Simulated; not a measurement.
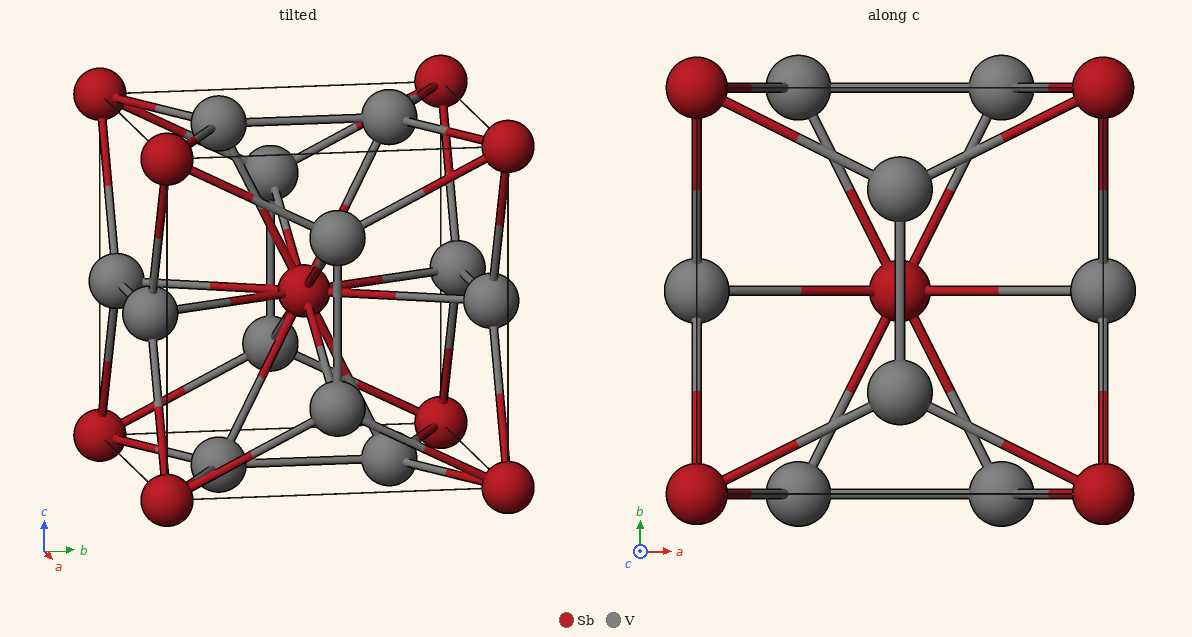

This ball-and-stick model is shown slightly off an axis and along the c axis. The conventional unit cell is outlined; an atom on or near a face, edge or corner is repeated at each equivalent position. Cell: a = 4.98 Å, b = 4.98 Å, c = 4.98 Å, α = 90.00°, β = 90.00°, γ = 90.00°.

The picture shows a structure as deposited in the Crystallography Open Database, scaled to 105.2 % of the listed volume; the geometry isn't optimised. A calculation with the program used it as input.

Summary of the structure:

The solid is V₃Sb. Symmetry: Pm-3n (No. 223), primitive cubic lattice. Type of structure: Cr₃Si (A15) type. Counting shared atoms by their share gives 6 V, 2 Sb, or 8 atoms. The Sb atoms are each bonded to twelve V at about 2.8 Å. Each V atom is coordinated by four Sb and two V (about 2.8 Å to Sb, 2.5 Å to V). Some metal-metal contacts may not be counted. The bonds build a three-dimensional framework.

Calculation details: DFT, PAW plane waves, r2SCAN; a 500 eV plane-wave basis, k-point mesh 7×7×7, Fermi-Dirac smearing of 0.026 eV, no spin polarisation.

What is the band gap, if any?

No gap: in this calculation bands cross the Fermi level.

What net charge does each kind of atom have (Bader)?

V +0.45 e; Sb -1.36 e.

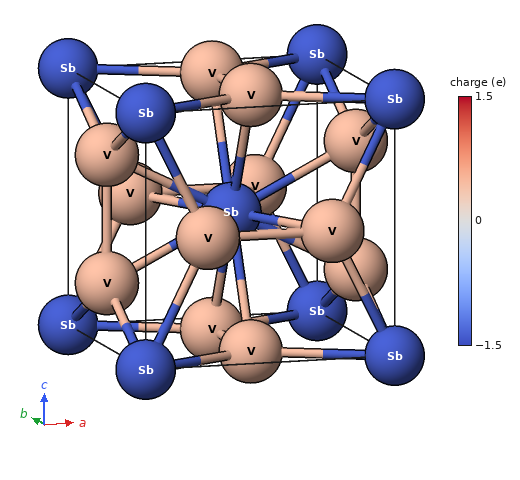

The atoms coloured by those charges. The run's cell of 8 atoms is drawn.

Is the structure relaxed at this level of theory?

No. All forces vanish to within 0.01 eV/Å. The pressure is -8.0 GPa, so the cell would contract.

Cost: the run behind this (8 atoms in its input) took 72 s on one thread (processor not recorded). The program was a development build.
